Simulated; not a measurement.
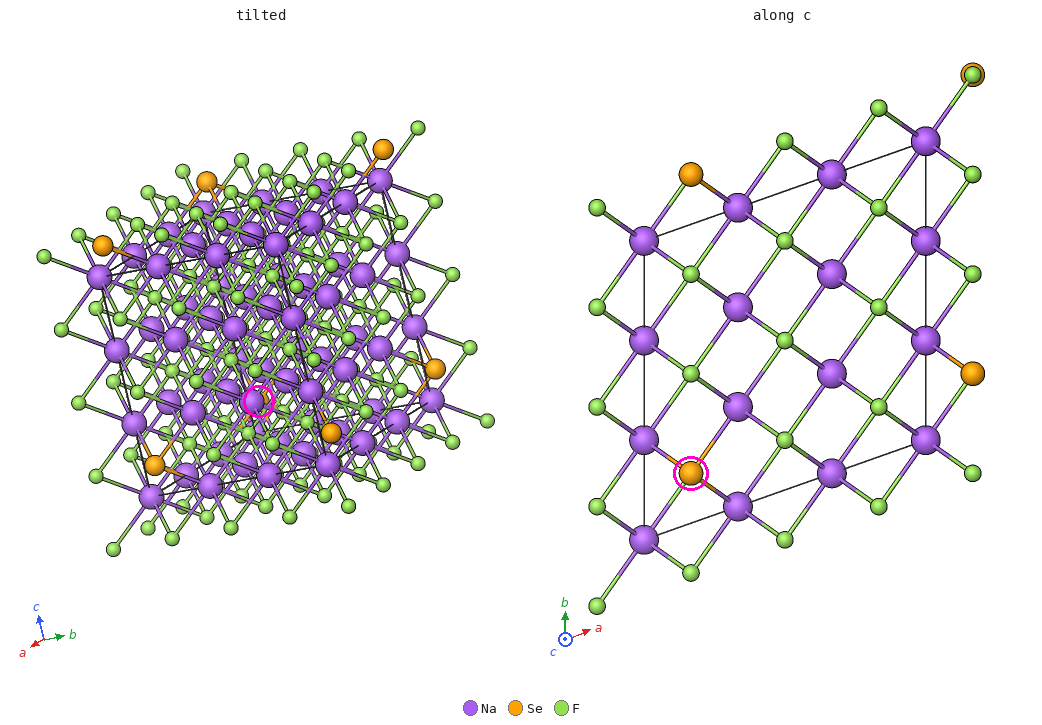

Crystal structure, ball-and-stick style, seen slightly off an axis and along the c axis. The outline marks the simulation cell. Periodic images bonded to atoms of the box are shown as well.

The composition is Na27SeF26.

Which atoms are bonded to F?

Answer. Six Na in an octahedral arrangement.

What kind of network do the bonds form?

Answer. The bonds build a three-dimensional framework.

State the coordination numbers.

Answer. Counting the bonds as drawn, the numbers of neighbours are Na 6.

The cell started as a measured structure from the Crystallography Open Database, repeated into a supercell with a point defect put in. Earlier steps of the study may have refined or changed the cell and positions. It went into a calculation with the program.

At this level of theory the cell isn't at rest (compressed, at 5 GPa and force components up to 2.7 eV/Å), so its distances can differ from those at equilibrium, the more so the softer the solid.

Run time: the run behind this (54 atoms in its input) took 1.7 min of wall time on 4 threads of Arm Neoverse V2. Launch command: `dft run input.yaml --threads 4 --pin off --max-ram 8192MiB --backend cpu --events-out ev --progress --plain --runs-dir out`. The host was shared with other jobs. The program was a development build.
